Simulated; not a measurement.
LiAlO₂

```
CELL_PARAMETERS angstrom
2.82539 0.00000 0.00000
-1.41269 2.44686 0.00000
0.00000 0.00000 14.34795
ATOMIC_POSITIONS crystal
Li 0.00000 0.00000 0.00000
Li 0.66667 0.33333 0.33333
Li 0.33333 0.66667 0.66667
Al 0.33333 0.66667 0.16667
Al 0.00000 0.00000 0.50000
Al 0.66667 0.33333 0.83333
O 0.00000 0.00000 0.23841
O 0.66667 0.33333 0.57174
O 0.33333 0.66667 0.90508
O 0.66667 0.33333 0.09492
O 0.33333 0.66667 0.42826
O 0.00000 0.00000 0.76159
```

Space group R-3m; a structure from a database of computed crystals, not necessarily the ambient phase.

Level of theory: DFT PBE, scalar-relativistic, plane waves, PAW.

The density is the valence pseudo-density of a PAW calculation; it isn't the true density close to the nuclei.

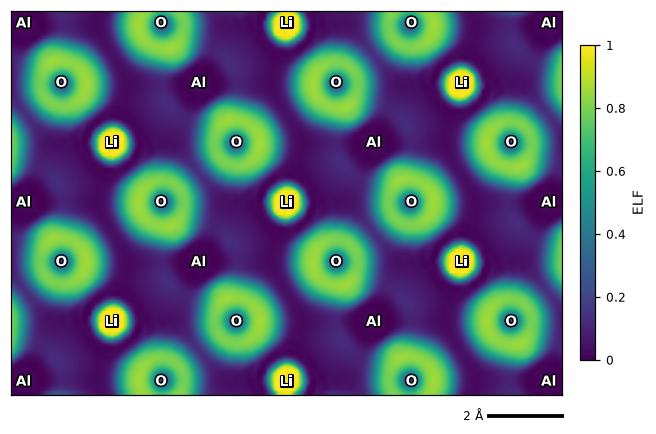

Figure 1. ELF on the (110) plane of the conventional cell.

> What does the map show?

- The plane passes through Li, Al and O nuclei.
- Al–O (1.93 Å): the ELF peaks at about 0.85 in the valence shell of O, 0.7 Å from its nucleus, and is about 0.80 at the midpoint.
- Li–O (2.13 Å): the ELF peaks at about 0.85 in the valence shell of O, 0.6 Å from its nucleus, and falls to about 0 next to Li; a largely ionic contact.
- The features right at Li lie inside the PAW spheres, where the map follows smoothed inner orbitals and isn't to be read closely.

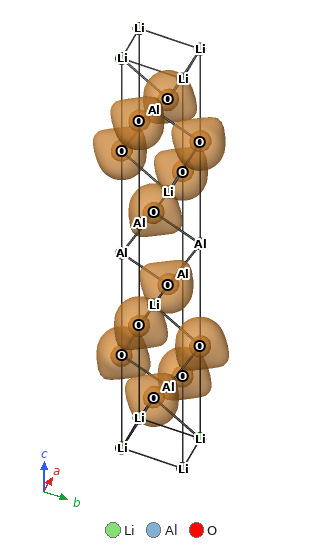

Figure 2. Isosurface of the electron localisation function at 0.7 (orange), seen at an oblique angle. Core shells and regions of very low density are left out. Sticks mark near contacts.

> Where are the electrons localised?

At this value the surface marks out six regions on O in which the atom's valence shell and bonds are merged, counted in one cell of 12 atoms. Any copies at cell faces, edges or corners count once.

> Metal or insulator at this level of theory?

It is gapped, with a Kohn–Sham gap of 6.2 eV on the k-point mesh (the band edges may lie off the mesh, which would make the gap smaller).

The PBE cell relaxation behind this (4 atoms in its input) needed 7 s on 4 threads of Intel Xeon Platinum 8488C (Sapphire Rapids), with a peak memory of 0.42 GiB. The command was `dft run input.yaml --threads 4 --pin off --max-ram 9216MiB --backend cpu --events-out ev --progress --plain --runs-dir out`. The host was shared, so the time is rough. The program was a development build.
